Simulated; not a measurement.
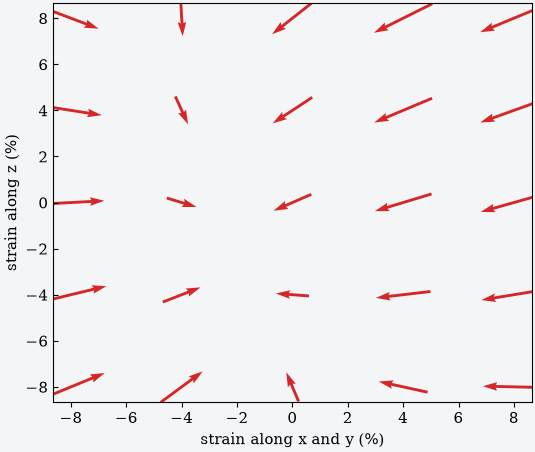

SrMg2N2 (P-3m1, No. 164; 5 atoms in the cell). The cell is strained homogeneously, by one strain along x and y and another along z, with fractional coordinates fixed (x along [1 0 0], z along [0 0 1] of the conventional cell). Coordinates scanned: (1) strain along x and y; (2) strain along z. The scan uses a 5 × 5 grid. The reference cell is the one listed in the database, not relaxed at this level. The calculation used DFT LDA, scalar-relativistic, plane waves, PAW. Settings: cutoff 420 eV, k-mesh 9×9×4 in the order of the run's cell vectors, gaussian smearing 0.05 eV, no spin polarisation.

In the figure: arrows along the force (downhill), their lengths compressed.

### The arrows alone are given. Where is the energy lowest?

The arrows converge at about strain along x and y = −2 %, strain along z = −2 % (read from the interpolated surface).

The energy map of the same scan:

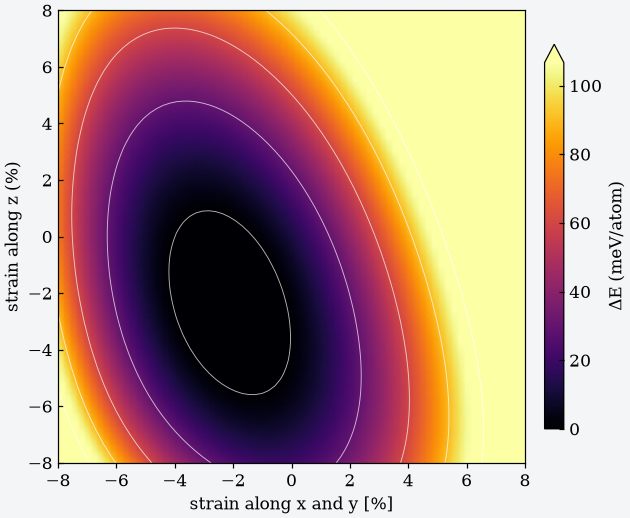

Energies are in meV/atom, from the lowest grid point; between grid points the surface is interpolated.
